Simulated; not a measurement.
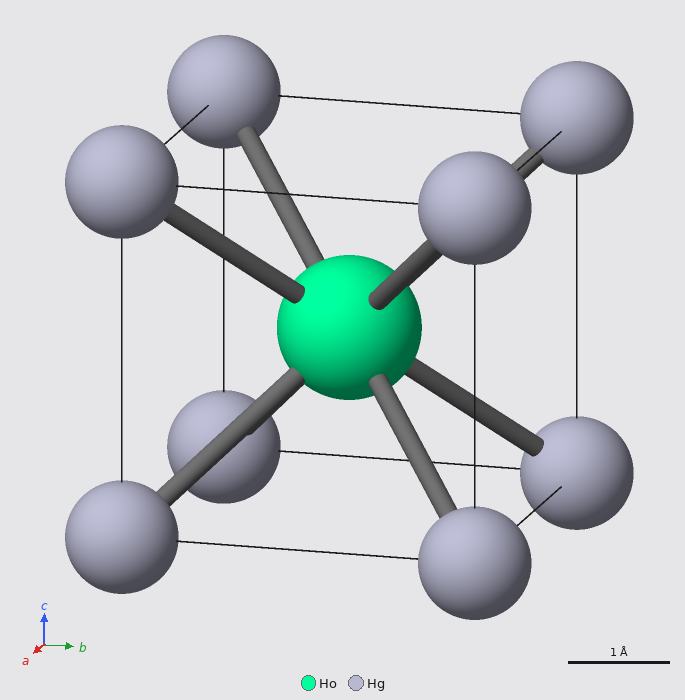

Shown here is a ball-and-stick view of the crystal, taken slightly off an axis. The conventional unit cell is outlined; an atom on or near a face, edge or corner is repeated at each equivalent position.

The bonds drawn are Hg–Ho up to 3.54 Å (cut-off distances).

What is the formula unit?

HoHg. The cell holds 1 Ho, 1 Hg, counting shared atoms by their share.

State the lattice type.

Primitive cubic.

Determine the space group.

Pm-3m (No. 221), with Ho on 1b and Hg on 1a.

Give the prototype.

Caesium chloride (CsCl, B2) type.

How many neighbours does Ho have, and of what kind?

Eight Hg in a cubic arrangement at about 3.2 Å.

What is the topology of the bonding, in broad terms?

The bonds build a three-dimensional framework.

The structure was taken from a structure as deposited in the Crystallography Open Database. Earlier steps of the study may have refined or changed the cell and positions. It was run through an electronic-structure code as a DFT input.

The run behind this (2 atoms in its input) took 39 s of wall time on 3 threads of Arm Neoverse V2, with a peak memory of 0.56 GiB. The command was `dft run input.yaml --threads 3 --pin off --max-ram 6144MiB --backend cpu --events-out ev --progress --plain --runs-dir out`. The host was shared, and the program was a development build.
